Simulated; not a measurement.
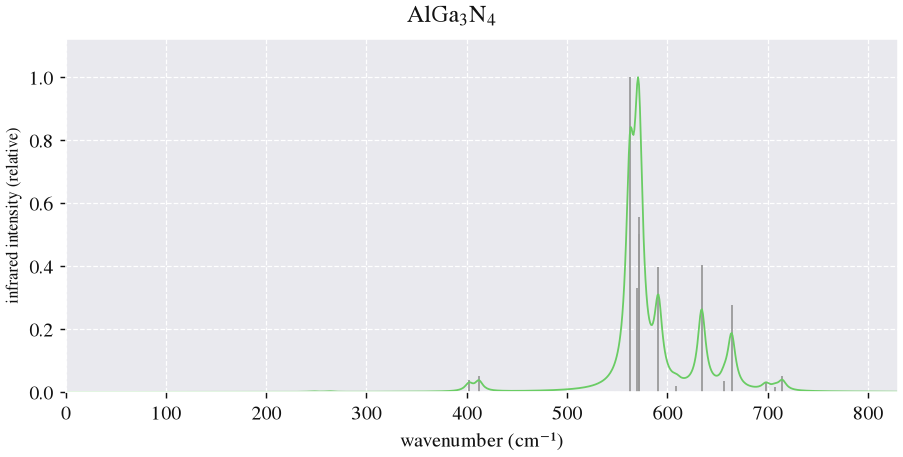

Calculation: infrared-active and silent optical phonons at the zone centre of an insulator with atoms at rest in the given cell, intensity summed over the level, zero macroscopic field, imaginary frequencies are negative; PAW. Level: LDA, no spin polarisation.

- wave cutoff: 420 eV
- k mesh: 6×8×6
- occupations: fixed
- pressure: 0 GPa

The given structure:
```yaml
crystal:
  lattice:
    - [5.09748, 0.00000, 0.00013]
    - [0.00000, 3.13594, 0.00000]
    - [-0.00355, 0.00000, 5.42748]
  atoms:
    - { symbol: Al, position: [0.00061, 0.50000, 0.66737] }
    - { symbol: Ga, position: [0.49902, 0.50000, 0.33485] }
    - { symbol: Ga, position: [0.49900, 0.00000, 0.83160] }
    - { symbol: Ga, position: [0.99967, 0.00000, 0.16620] }
    - { symbol: N, position: [0.11983, 0.50000, 0.33978] }
    - { symbol: N, position: [0.11792, 0.00000, 0.82670] }
    - { symbol: N, position: [0.62057, 0.00000, 0.16624] }
    - { symbol: N, position: [0.63097, 0.50000, 0.66726] }
```

Infrared spectrum of the zone-centre phonons for AlGa₃N₄, space group Pm (No. 6). Lines are broadened by Lorentzians of 9.5 cm⁻¹ full width; the spectrum is scaled to its strongest line. These are zero-field (TO) frequencies; inactive modes don't show.

The strongest infrared line is at 562.8 cm⁻¹, followed by 571.9 (56 % of it), 571.4 (50 % of it) and 634.3 (40 % of it).

Keep in mind: response not fully shown to be converged on the k mesh.

The LDA phonon run behind this took 6.4 min on 4 threads of virtual AMD Turin (Zen 5), with a peak memory of 2.4 GiB. Command: `dft run input.yaml --threads 4 --pin off --max-ram 12288MiB --backend cpu --events-out ev --progress --plain --runs-dir out`. The host was shared, so the time is rough. The program was a development build.
